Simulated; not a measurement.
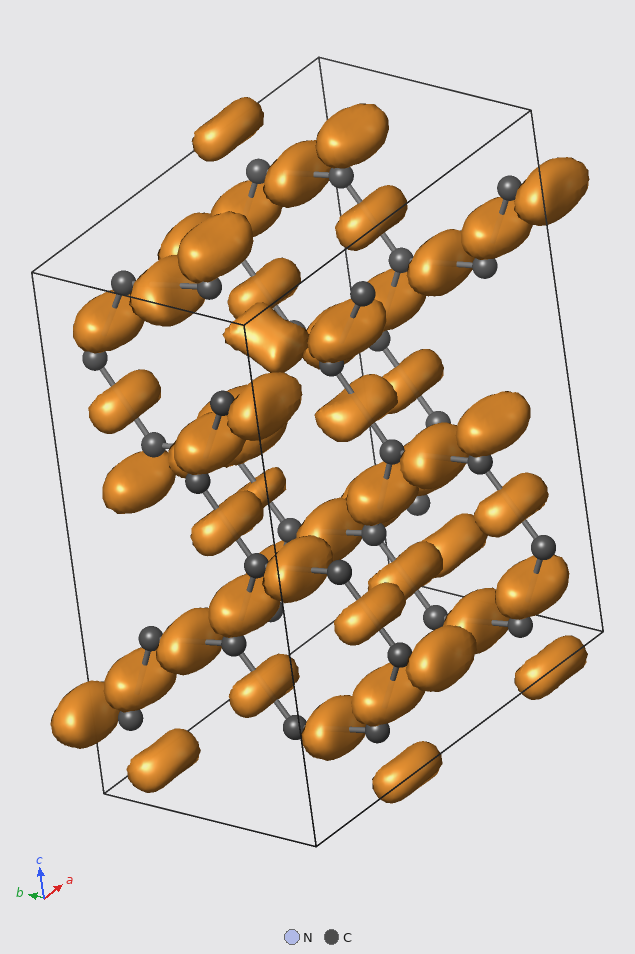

*C30N (cell with a defect). Isosurface of the ELF at 0.8 (orange), seen slightly off an axis. Core shells and regions of very low density are left out. Sticks mark near contacts.*

Computed without spin polarisation.

All numbers below come from an electronic-structure code, DFT PBE+D3(BJ), scalar-relativistic, plane waves, PAW.

Core electrons are frozen (PAW), and the valence fields are smoothed inside the atomic spheres.

```
CELL_PARAMETERS angstrom
0.00000 0.00000 7.13485
-4.92948 4.26905 3.56743
-4.92948 -4.26905 3.56743
ATOMIC_POSITIONS crystal
N 0.37500 0.72218 0.52782
C 0.87500 0.54124 0.70876
C 0.25570 0.91617 0.57243
C 0.74871 0.91911 0.58346
C 0.12444 0.29321 0.45790
C 0.60987 0.30572 0.47454
C 0.00129 0.66654 0.33089
C 0.49430 0.67757 0.33383
C 0.37500 0.04128 0.20872
C 0.87500 0.04138 0.20862
C 0.25284 0.41165 0.08266
C 0.74692 0.41716 0.08899
C 0.14013 0.77546 0.94428
C 0.62556 0.79210 0.95679
C 0.00308 0.16101 0.83284
C 0.49716 0.16734 0.83835
C 0.48178 0.34404 0.69241
C 0.00064 0.33178 0.66694
C 0.87500 0.70903 0.54097
C 0.24950 0.08656 0.41443
C 0.74402 0.09012 0.42183
C 0.12534 0.45861 0.29072
C 0.61912 0.46365 0.29811
C 0.50050 0.83557 0.16344
C 0.00598 0.82817 0.15988
C 0.37500 0.20270 0.04730
C 0.87500 0.20716 0.04284
C 0.26822 0.55759 0.90596
C 0.74936 0.58306 0.91822
C 0.13088 0.95189 0.78635
C 0.62466 0.95928 0.79139
```

Identify the bonds, lone pairs and shells in this picture.

Answer. The surface consists of 43 regions between bonded C–C atoms, two regions between bonded C–N atoms, one lobe on N, pointing away from the bonds (lone pairs) and one pocket between the atoms, centred on no nucleus (multi-centre or interstitial), counted in one cell of 31 atoms. Regions shared between cells count once. Profiles from the grid: C–N (1.34 Å): the ELF peaks at about 0.90 between the atoms. C–C (1.38 Å): the ELF peaks at about 0.95 between the atoms.

Does the calculation give a band gap?

Answer. It has no gap at the Fermi level in this calculation.

Cost: a run of the PBE+D3(BJ) relaxation behind this (31 atoms in its input) took 45 s of wall time on 4 threads of AMD EPYC 9R45 (Zen 5), with a peak memory of 1.1 GiB. Command: `dft run input.yaml --threads 4 --pin off --max-ram 8192MiB --backend cpu --events-out ev --progress --plain --runs-dir out`. The host was shared with other jobs. The program was a development build.
